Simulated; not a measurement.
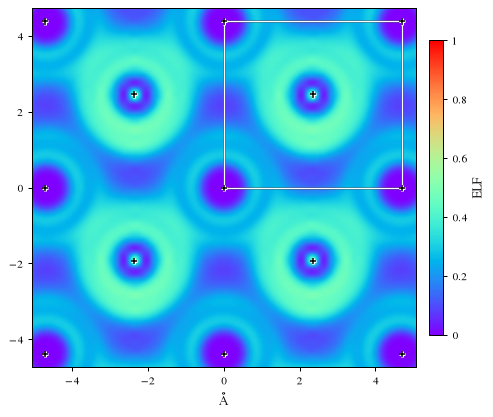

The electron localisation function on a plane through atoms (crosses mark nuclei in the plane).

All numbers below come from DFT PBEsol, scalar-relativistic, plane waves, PAW.

Candidates:
A. MoW6C8 (cell with a defect), a = 5.66 Å, b = 5.80 Å, c = 5.80 Å, α = 120.00°, β = 90.00°, γ = 90.00°. Computed without spin polarisation.
B. SnSe, a = 4.21 Å, b = 11.54 Å, c = 4.21 Å, α = 90.00°, β = 90.00°, γ = 90.00°. Space group Cmcm.
C. InBi, a = 4.71 Å, b = 4.71 Å, c = 4.38 Å, α = 90.00°, β = 90.00°, γ = 90.00°. Space group P4/nmm; a structure from a database of computed crystals, not necessarily the ambient phase; computed pressure about 12 GPa in this cell.

**Which candidate gave the map?**

Candidate C: InBi on the (100) plane of the conventional cell, which holds In and Bi. In–Bi (3.04 Å): the ELF is about 0.40 at the midpoint: no localised pair shows between them. In–Bi (3.40 Å): the ELF is about 0.20 at the midpoint (no shared electron pair shows on this line).

Timing: 3 timed runs behind this (inputs of 4 to 15 atoms) took 11 s to 2.7 min of wall time each, on 1 to 4 threads of Intel Xeon 6975P-C (Granite Rapids) or Intel Xeon Platinum 8488C (Sapphire Rapids). The hosts were shared with other jobs. The program was a development build.
